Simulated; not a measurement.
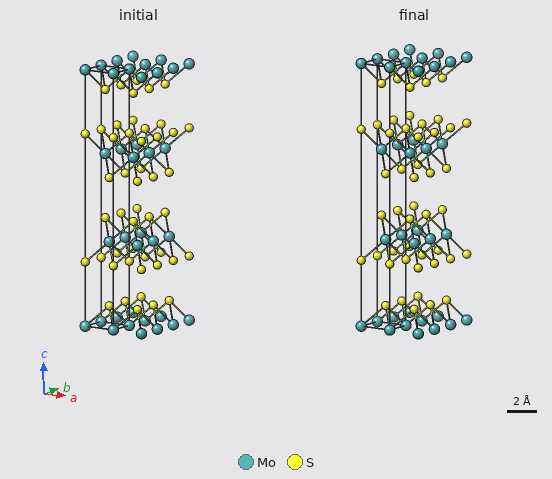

The structure of a crystal of MoS$_{2}$ (set up in R-3m) (coarse preliminary run) before (left) and after (right) a relaxation, at one scale.

A ball-and-stick model of the conventional cell (3 times the calculation's cell), repeated 2 × 3 × 1 with one cell outlined, seen from a free direction. Lengths and directions refer to the drawn axes.

Level of theory: DFT r2SCAN, scalar-relativistic, plane waves, PAW. Settings: plane-wave cutoff 500 eV; k-point mesh 6 × 6 × 6; occupations gaussian; smearing width 0.1 eV; no spin polarisation; cell and atoms relaxed; force threshold 0.05 eV/Å; at most 80 steps.

Question: Describe what moved and what it gained.

Answer: After 2 accepted moves (3 points after the start) the energy has fallen by 17.4 meV per atom. The largest force component goes from 0.73 to 0.042 eV/Å. Pressure: 6.98 GPa at the start and −0.17 GPa at the end. At 1 point the geometry stayed and the basis and grid were re-selected for the new cell (energy shift of 0.2 meV per atom at most each time). The largest moves relative to the cell, 0.013 Å, are those of S atoms. Mo stays in place. Cell: a = b 3.171 → 3.218 Å (+1.5 %), c 18.345 → 18.800 Å (+2.5 %). Volume +5.5 %. Near-neighbour distances that change, for instance: Mo–S 2.385 → 2.422 Å. The space group stays R-3m (No. 166). Cost: 44 s on 2 threads of AMD EPYC (Zen 3) (shared host), peak memory 0.5 GiB.

Limits of the set-up: without a dispersion correction the spacing of layers or molecules that only dispersion holds together is unreliable.
